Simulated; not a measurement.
**What a change does: geometry relaxation on Al₆As₆H**

System: Al₆As₆H (defect cell, 13 atoms in the cell, total charge +1).
Method of the first run: DFT PBE, scalar-relativistic, plane waves, PAW, no spin polarisation.

The structure derives from a Materials Project entry. Text and figures count atoms from 1; the logs count them from 0 in places.

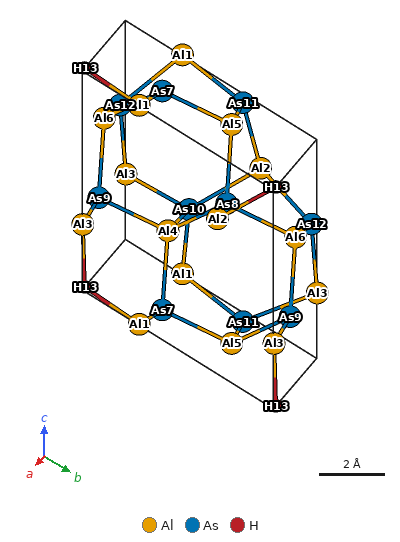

**Figure 1.** The input geometry (ball-and-stick view of the cell of the calculation, seen slightly off an axis; atoms are numbered from 1 in the order of the input).

## The input, the first run
```yaml
crystal:
  lattice:
    - [0.0, 0.0, -6.6411715134]
    - [0.0, 7.0003498325, 0.0]
    - [6.0624807904, -3.5001749163, 0.0]
  atoms:
    - { symbol: Al, position: [0.9855964438, 0.2953921977, 0.0] }
    - { symbol: Al, position: [0.9855964438, 0.7046078023, 0.7046078023] }
    - { symbol: Al, position: [0.9855964438, 0.0, 0.2953921977] }
    - { symbol: Al, position: [0.4896699293, 0.3334276606, 0.3334276606] }
    - { symbol: Al, position: [0.4896699293, 0.6665723394, 1.0] }
    - { symbol: Al, position: [0.4896699293, 0.0, 0.6665723394] }
    - { symbol: As, position: [0.6148533962, 0.3320886879, 0.0] }
    - { symbol: As, position: [0.6148533962, 0.6679113121, 0.6679113121] }
    - { symbol: As, position: [0.6148533962, 0.0, 0.3320886879] }
    - { symbol: As, position: [0.1178732151, 0.3592724757, 0.3592724757] }
    - { symbol: As, position: [0.1178732151, 0.6407275243, 1.0] }
    - { symbol: As, position: [0.1178732151, 0.0, 0.6407275243] }
    - { symbol: H, position: [0.9414496183, 0.0, 0.0] }
  host:
    lattice:
      - [4.0416538602, 0.0, 0.0]
      - [-2.0208269301, 3.5001749163, 0.0]
      - [0.0, 0.0, 6.6411715134]
    atoms:
      - { symbol: Al, position: [0.3333333333, 0.6666666667, 0.0006951204] }
      - { symbol: Al, position: [0.6666666667, 0.3333333333, 0.5006951204] }
      - { symbol: As, position: [0.3333333333, 0.6666666667, 0.3753048796] }
      - { symbol: As, position: [0.6666666667, 0.3333333333, 0.8753048796] }
total_charge: 1
basis:
  ecutwfc: 420
  xc_grid: 2
kpoints:
  mp_grid: { grid: [2, 3, 3], shift: [0.5, 0.0, 0.0] }
hamiltonian:
  xc: pbe
scf:
  occupations: { method: gaussian, width: 0.01 }
output:
  forces: true
  stress: false
  eigenvalues: true
  charged_corrections:
    defect_position: [0.82142857, 0.0, 0.0]
    epsilon: [[11.2462, 0.0, 0.0], [0.0, 11.2462, 0.0], [0.0, 0.0, 12.0316]]
  write_density: true
  write_potential: true
  elf: true
  volumetric_format: npy
relax:
  adjacent_minimum: "off"
  f_tol: 0.025
  max_steps: 45
```

Launched with:
```bash
dft run input.yaml --threads 4 --pin off --max-ram 10240MiB --backend cpu --events-out ev --progress --plain --runs-dir out
```

Hardware: 4 threads of Intel Xeon @ 2.50GHz (Skylake/Cascade Lake), 189 GiB of memory available, shared host.

## Output, shortened to warnings, some set-up lines, iterations and results (the first run)
```
Basis set: ecut = 420 eV, 5477 PW (Γ), exchange–correlation on 90×96×96 points (8 copies of the dense FFT grid, shifted against one another)
Symmetry: 6 space group operations
k-points: 4 of 18 (time reversal used)
Initial density: superposition of atomic densities (neutral atoms scaled as one to the charged cell's electrons: chi_scale 0, normalization atom), corrected by the library's trained network
[...]
SCF iter   1: F=—  HF=-32388.379200 eV  |F-HF|=—  |Δ(HF+E_count)|=         —  Δρ=2.09e-2  dr2=2.05e0  ethr=1.77e-3  ⟨swp⟩=6.5  Hψ=1082  notcnv=0  defer=6
SCF iter   2: F=—  HF=-32387.756677 eV  |F-HF|=—  |Δ(HF+E_count)|=   6.23e-1  Δρ=9.04e-3  dr2=2.35e-1  ethr=1.77e-3  ⟨swp⟩=3.2  Hψ=441  notcnv=0  defer=28
SCF iter   3: F=—  HF=-32387.638066 eV  |F-HF|=—  |Δ(HF+E_count)|=   1.19e-1  Δρ=3.79e-3  dr2=2.81e-2  ethr=2.18e-4  ⟨swp⟩=3.2  Hψ=451  notcnv=0  defer=28
SCF iter   4: F=—  HF=-32387.624860 eV  |F-HF|=—  |Δ(HF+E_count)|=   1.32e-2  Δρ=8.78e-4  dr2=1.54e-3  ethr=2.61e-5  ⟨swp⟩=3.0  Hψ=488  notcnv=0  defer=28
SCF iter   5: F=—  HF=-32387.624023 eV  |F-HF|=—  |Δ(HF+E_count)|=   8.36e-4  Δρ=1.65e-4  dr2=1.06e-4  ethr=1.43e-6  ⟨swp⟩=2.0  Hψ=508  notcnv=0  defer=28
[... 65 lines ...]
SCF iter   6: F=—  HF=-32388.022764 eV  |F-HF|=—  |Δ(HF+E_count)|=   4.53e-8  Δρ=5.27e-6  dr2=1.95e-7  ethr=3.62e-10  ⟨swp⟩=2.5  Hψ=413  notcnv=0
SCF iter   7: F=—  HF=-32388.022764 eV  |F-HF|=—  |Δ(HF+E_count)|=   1.99e-9  Δρ=3.36e-6  dr2=1.28e-7  ethr=9.26e-11  ⟨swp⟩=7.0  Hψ=1317  notcnv=0
SCF iter   8: F=-32388.022764 eV  HF=-32388.022764 eV  |F-HF|=6.01e-8  |Δ(HF+E_count)|=   1.92e-8  Δρ=2.16e-6  dr2=6.74e-8  ethr=9.26e-11  ⟨swp⟩=7.0  Hψ=1316  notcnv=0
SCF 9 converged in 8 iterations: F = -32388.022764 eV  dr2 = 6.74e-8
relax step   9: F+E_penalty+E_count = -32388.02276403 eV  Δ(F+E_penalty+E_count) = -1.299e-3 eV  max|allowed force component| = 7.278e-3 eV/Å  Δτ_max = 0.0068 Å  (8 SCF …
SCF converged after 8 iterations
Free energy (F): -32388.022764 eV
Harris-Foulkes:  -32388.022764 eV  (|F-HF|=6.01e-8)
Internal energy: -32388.021510 eV  (E = F + TS)
E sigma→0 (E₀):  -32388.022137 eV
Entropy (-TS):   -0.001254 eV (-0.096 meV/atom)
Fermi energy:    5.951451 eV
--- Per-component energies (eV) ---
  E_band       = -1640.101020
  E_kinetic    = 754.797140
  E_local      = -12820.964351  (includes V_loc(G=0)·N_el)
  E_nonlocal   = -3959.873268
  E_hartree    = 6833.535963
  E_xc         = -710.813541
  E_vxc        = -645.667426  (∫ρ·V_xc dr)
  E_paw        = -13818.373441  (= ΣΔE_a)
  E_vpaw       = 1364.538114  (= ΣTr[D̂ρ^β])
  E_aug_tail   = -0.000800  (compensation charges beyond the density's cutoff)
  E_ewald      = -8666.329211
  E_smearing   = -0.001254  (= −TS)
  E_closure    = 0.000000  (closes the sum)
  E_deformation_potential = 12.602052  (in the stress; not in F)
  Σ components = -32388.022764   (vs F -32388.022764, Δ=0.00e0)
--- Forces (eV/Å), atoms counted from 1 ---
  atom   1  Al    -0.00000000    -0.00366144    -0.00516937
  atom   2  Al     0.00317090     0.00183072    -0.00516937
  atom   3  Al    -0.00317090     0.00183072    -0.00516937
  atom   4  Al    -0.00040847    -0.00023583     0.00727963
  atom   5  Al     0.00000000     0.00047166     0.00727963
  atom   6  Al     0.00040847    -0.00023583     0.00727963
  atom   7  As     0.00000000     0.00235057    -0.00128949
  atom   8  As    -0.00203565    -0.00117528    -0.00128949
  atom   9  As     0.00203565    -0.00117528    -0.00128949
  atom  10  As     0.00083563     0.00048245    -0.00064031
  atom  11  As    -0.00000000    -0.00096490    -0.00064031
  atom  12  As    -0.00083563     0.00048245    -0.00064031
  atom  13  H      0.00000000    -0.00000000    -0.00052276
  max |Σ_I F_I| component: 1.86e-5 eV/Å
--- Charged-cell corrections in eV (Makov–Payne, q = +1.000 e, ε = [11.246, 11.246, 12.032]) ---
  F (periodic)     = -32388.022764  (uncorrected; the corrections below are reported, never added to it)
  E_corr1          = +0.273102  (monopole, q²α_M/2ε̄L, of the cell on which ε is isotropic)
  F Makov-Payne    = -32387.749662  (F + E_corr1; no measured alignment; for a localised charge, not one spread in a band: unchecked)
  no potential alignment in this run, which stands beside a crystal: run the host's input off dft write-host-input, and read the two finished runs by dft place-levels (neither reads a slab, a wire or a sheet, whose cell leaves a vacuum)
--- Relaxed structure (9 steps of the walk, 9 accepted, 0 SCFs on fresh bases) ---
  F+E_penalty+E_count = -32388.02276403 eV   max|allowed force component| = 7.278e-3 eV/Å
  atoms:
[...]
```

The input of the second run differs as follows (lines with − go, lines with + come):
```diff
-total_charge: 1
+total_charge: -1
-  write_density: true
-  write_potential: true
-  elf: true
-  volumetric_format: npy
```

Predict how the results change.

The total energies belong to different systems, so their difference says nothing on which is more stable or more accurate. A gap of 1.70 eV opens on the mesh, where the first run has none. A charged cell is computed with a uniform neutralising background, so its energy and pressure depend on the cell and aren't those of a real crystal. The SCF takes 22 iterations over all geometry steps against 57. On the same kind of shared host the second run took about 0.39 times as long.

## Output, shortened to warnings, some set-up lines, iterations and results (the second run)
```
Basis set: ecut = 420 eV, 5477 PW (Γ), exchange–correlation on 90×96×96 points (8 copies of the dense FFT grid, shifted against one another)
Symmetry: 6 space group operations
k-points: 4 of 18 (time reversal used)
Initial density: superposition of atomic densities (neutral atoms scaled as one to the charged cell's electrons: chi_scale 0, normalization atom), corrected by the library's trained network
[...]
SCF iter   1: F=—  HF=-32376.332515 eV  |F-HF|=—  |Δ(HF+E_count)|=         —  Δρ=2.04e-2  dr2=1.86e0  ethr=1.77e-3  ⟨swp⟩=7.0  Hψ=1134  notcnv=0
SCF iter   2: F=—  HF=-32375.676259 eV  |F-HF|=—  |Δ(HF+E_count)|=   6.56e-1  Δρ=9.91e-3  dr2=3.51e-1  ethr=1.69e-3  ⟨swp⟩=3.2  Hψ=565  notcnv=0  defer=24
SCF iter   3: F=—  HF=-32375.491799 eV  |F-HF|=—  |Δ(HF+E_count)|=   1.84e-1  Δρ=3.14e-3  dr2=2.62e-2  ethr=3.19e-4  ⟨swp⟩=3.2  Hψ=497  notcnv=0  defer=24
SCF iter   4: F=—  HF=-32375.479324 eV  |F-HF|=—  |Δ(HF+E_count)|=   1.25e-2  Δρ=8.59e-4  dr2=2.12e-3  ethr=2.38e-5  ⟨swp⟩=3.0  Hψ=514  notcnv=0  defer=24
SCF iter   5: F=—  HF=-32375.479095 eV  |F-HF|=—  |Δ(HF+E_count)|=   2.28e-4  Δρ=1.53e-4  dr2=1.28e-4  ethr=1.93e-6  ⟨swp⟩=3.0  Hψ=520  notcnv=0  defer=24
[... 20 lines ...]
SCF iter   4: F=—  HF=-32375.666872 eV  |F-HF|=—  |Δ(HF+E_count)|=   1.38e-4  Δρ=1.44e-5  dr2=1.24e-6  ethr=1.77e-8  ⟨swp⟩=2.0  Hψ=407  notcnv=0  defer=25
SCF iter   5: F=—  HF=-32375.666872 eV  |F-HF|=—  |Δ(HF+E_count)|=   3.72e-7  Δρ=7.97e-6  dr2=3.00e-7  ethr=1.13e-9  ⟨swp⟩=2.0  Hψ=467  notcnv=0  defer=25
SCF iter   6: F=-32375.666872 eV  HF=-32375.666872 eV  |F-HF|=3.86e-8  |Δ(HF+E_count)|=   1.13e-7  Δρ=3.00e-6  dr2=4.69e-8  ethr=9.09e-11  ⟨swp⟩=10.5  Hψ=1139  notcnv=0
SCF 4 converged in 6 iterations: F = -32375.666872 eV  dr2 = 4.69e-8
relax step   4: F+E_penalty+E_count = -32375.66687196 eV  Δ(F+E_penalty+E_count) = -3.730e-3 eV  max|allowed force component| = 1.967e-2 eV/Å  Δτ_max = 0.0165 Å  (6 SCF …
SCF converged after 6 iterations
Free energy (F): -32375.666872 eV
Harris-Foulkes:  -32375.666872 eV  (|F-HF|=3.86e-8)
Internal energy: -32375.666872 eV  (E = F + TS)
E sigma→0 (E₀):  -32375.666872 eV
Fermi energy:    6.994929 eV
--- Per-component energies (eV) ---
  E_band       = -1619.781019
  E_kinetic    = 780.339511
  E_local      = -12783.150450  (includes V_loc(G=0)·N_el)
  E_nonlocal   = -3959.574882
  E_hartree    = 6823.237243
  E_xc         = -730.538148
  E_vxc        = -671.284579  (∫ρ·V_xc dr)
  E_paw        = -13817.334598  (= ΣΔE_a)
  E_vpaw       = 1367.411825  (= ΣTr[D̂ρ^β])
  E_aug_tail   = -0.001152  (compensation charges beyond the density's cutoff)
  E_ewald      = -8688.644396
  E_smearing   = -0.000000  (= −TS)
  E_closure    = -0.000000  (closes the sum)
  E_deformation_potential = -12.602052  (in the stress; not in F)
  Σ components = -32375.666872   (vs F -32375.666872, Δ=0.00e0)
--- Forces (eV/Å), atoms counted from 1 ---
  atom   1  Al    -0.00000000    -0.00066507    -0.00138010
  atom   2  Al     0.00057597     0.00033254    -0.00138010
  atom   3  Al    -0.00057597     0.00033254    -0.00138010
  atom   4  Al    -0.01703385    -0.00983450     0.00794159
  atom   5  Al     0.00000000     0.01966899     0.00794159
  atom   6  Al     0.01703385    -0.00983450     0.00794159
  atom   7  As     0.00000000     0.00117607    -0.00474570
  atom   8  As    -0.00101851    -0.00058804    -0.00474570
  atom   9  As     0.00101851    -0.00058804    -0.00474570
  atom  10  As    -0.00840918    -0.00485504    -0.00220548
  atom  11  As     0.00000000     0.00971009    -0.00220548
  atom  12  As     0.00840918    -0.00485504    -0.00220548
  atom  13  H     -0.00000000    -0.00000000     0.00115835
  max |Σ_I F_I| component: 1.07e-5 eV/Å
--- Charged-cell corrections in eV (Makov–Payne, q = -1.000 e, ε = [11.246, 11.246, 12.032]) ---
  F (periodic)     = -32375.666872  (uncorrected; the corrections below are reported, never added to it)
  E_corr1          = +0.273102  (monopole, q²α_M/2ε̄L, of the cell on which ε is isotropic)
  F Makov-Payne    = -32375.393770  (F + E_corr1; no measured alignment; for a localised charge, not one spread in a band: unchecked)
  no potential alignment in this run, which stands beside a crystal: run the host's input off dft write-host-input, and read the two finished runs by dft place-levels (neither reads a slab, a wire or a sheet, whose cell leaves a vacuum)
--- Relaxed structure (4 steps of the walk, 4 accepted, 0 SCFs on fresh bases) ---
  F+E_penalty+E_count = -32375.66687196 eV   max|allowed force component| = 1.967e-2 eV/Å
  atoms:
    - { symbol: Al, position: [0.9903159450056358, 0.2759697054892268, -1.0044411983134446e-18] }
[...]
```

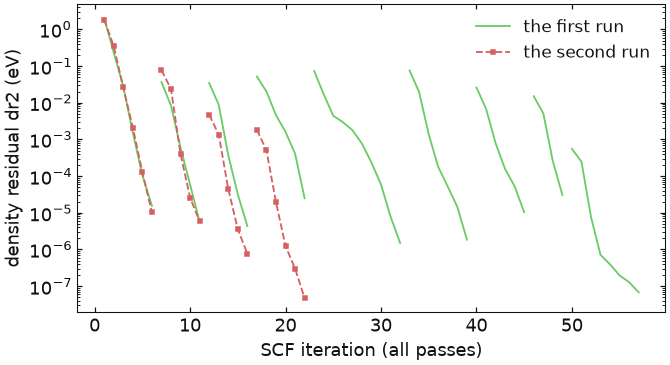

**Figure 2.** Convergence of the two runs: density residual dr2 against the SCF iteration. A break in a curve parts two SCF passes. The first run takes 57 iterations in all, and the second run takes 22.

## The two runs side by side

| quantity | the first run | the second run |
| --- | --- | --- |
| outcome | converged | converged |
| free energy per atom (eV) | −2491.3864 | −2490.4359 |
| gap on the mesh (eV) | 0.00 | 1.70 |
| largest force (eV/Å) | 0.007 | 0.021 |
| SCF iterations | 57 | 22 |
| irreducible k-points | 4 | 4 |
| wall time (shared host) | 48 s | 18 s |
